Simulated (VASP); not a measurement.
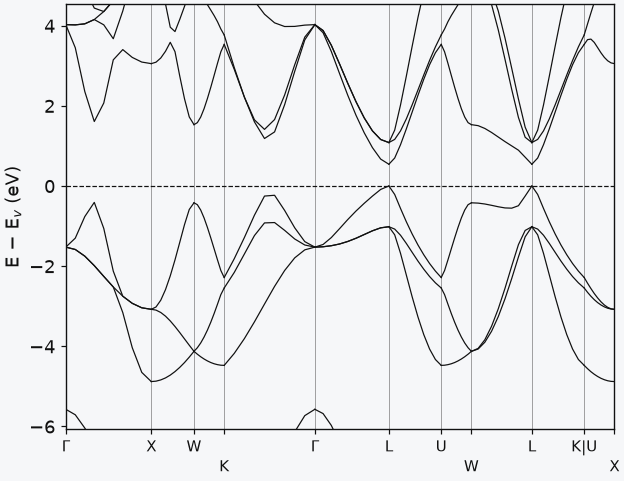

Band structure. Energies are counted from the top of the valence band.

Question: Which Bravais lattice do the labels of the path belong to?

Answer: A face-centred cubic lattice: the path Γ–X–W–K–Γ–L–U–W–L–K|U–X runs through the special points of its Brillouin zone.

System: rocksalt PbTe, space group Fm-3m, 2 atoms in the primitive cell; cubic a = 6.368 Å.

VASP 6.6.1; LDA, VASP PAW LDA potentials, release 64 (Pb_d, Te), no spin polarisation, no spin-orbit coupling, 5×5×5 k mesh, 300 eV cutoff.

Question: What does the band structure say about the gap?

Answer: A semiconductor. The gap along this path is 0.54 eV and direct: both edges lie at L.

Question: How much do the top valence band and the lowest conduction band disperse along the path?

Answer: The top valence band spans 3.1 eV and the lowest conduction band 3.5 eV.

Question: How many bands meet at the valence-band top?

Answer: The top valence level at L is a single band, not degenerate (spin aside).

Spin-orbit coupling is left out, which matters for Pb and Te and can close so small a gap. The cell was derived from a database entry in an earlier step, so it needn't be the measured one.

The LDA band structure behind this (2 atoms in its input) needed 21 s (wall time) on one MPI rank of Intel Xeon Platinum 8488C (Sapphire Rapids). Command: `mpirun -np 1 vasp_std > vasp.out`. The host was shared with other jobs.
